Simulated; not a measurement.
A periodic structure is given below.

```
Sr Cd
1.0
     4.07408    0.00000    0.00000
     0.00000    4.07408    0.00000
     0.00000    0.00000    4.07408
Sr Cd
1 1
Cartesian
  2.0370 2.0370 2.0370
  0.0000 0.0000 0.0000
```

> Say what kind of structure these coordinates give.

The formula is SrCd. It belongs to space group Pm-3m (No. 221) and has a primitive cubic lattice. It adopts the structure known as caesium chloride (CsCl, B2) type. In the cell are 1 Sr, 1 Cd, which makes 1 formula unit. Sr is surrounded by eight Cd in a cubic arrangement at 3.53 Å. The coordination shell of Cd holds eight Sr in a cubic arrangement at 3.53 Å. The bonds build a three-dimensional framework.

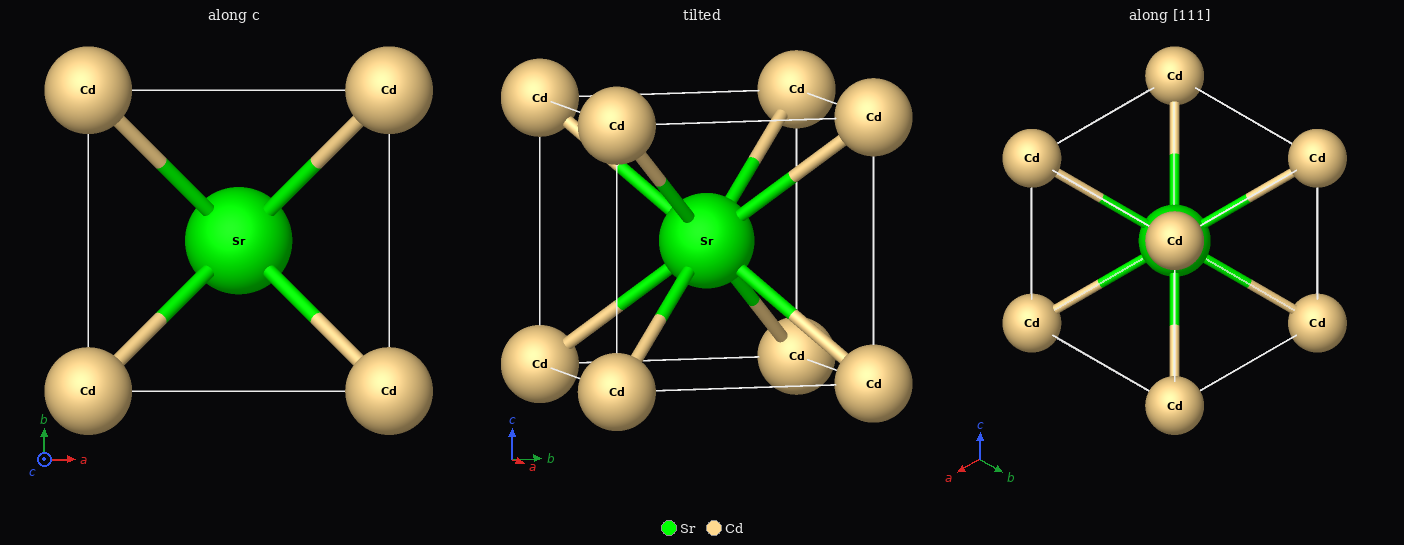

Drawn in the ball-and-stick manner and seen along the c axis, slightly off an axis and along [111]. The frame is the conventional unit cell; atoms at its boundary are shown with their periodic copies. Colours: strontium green, cadmium orange.

Provenance: a structure listed in the Materials Project, with elements exchanged, so it need not be a known form of the compound. The final geometry of a relaxation with DFT PBE, scalar-relativistic, plane waves, PAW is shown.

Cost: the PBE cell relaxation behind this (2 atoms in its input) took 39 s of wall time on one thread (processor not recorded). Launch command: `dft run input.yaml --threads 1 --pin off --max-ram 1331MiB --backend cpu --events-out ev --progress --plain --runs-dir out`. The program was a development build.
